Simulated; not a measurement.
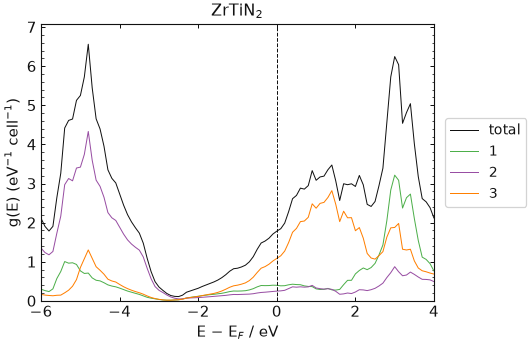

Density of states. Energies are counted from the Fermi level. The partial curves are projected on Löwdin-orthogonalised atomic shells.

The material is ZrTiN2, space group P4/mmm, 4 atoms in the cell; a = 3.159 Å, c = 4.460 Å (tetragonal axes).

Method: PBEsol, Ti d U = 2 eV, Zr d U = 2 eV, built-in PAW, no spin polarisation, no spin-orbit coupling, 8×8×6 k mesh in the self-consistent step, 420 eV cutoff, Fermi-Dirac smearing of 0.05 eV.

Question: The numbered curves are projections. Which is which? The candidates: N p, Ti d, Zr d.

Answer: 1 is Zr d; 2 is N p; 3 is Ti d.

Question: Metal or insulator, and how many states lie at the Fermi level?

Answer: It is a metal. The density of states at the Fermi level is about 1.8 per eV and cell (mean within 0.25 eV), or 0.45 per atom.

The density of states comes from the program's own step for it, whose mesh and broadening can differ from those of the self-consistent step. U without spin polarisation on a metal has little footing. The PAW data sets were made with another functional. The k mesh is thin for a metal, so its Fermi level is uncertain. The cell is at −7 GPa in this functional. The cell comes from a database of computed structures, and whether it is the stable form of this composition wasn't checked.

Run time: the run behind this (4 atoms in its input) needed 2.8 s of wall time on 2 threads of AMD EPYC 9R45 (Zen 5), with a peak memory of 0.48 GiB. Launch command: `dft run input.yaml --threads 2 --pin off --max-ram 5632MiB --backend cpu --events-out ev --progress --plain --runs-dir out`. The host was shared, and the program was a development build.
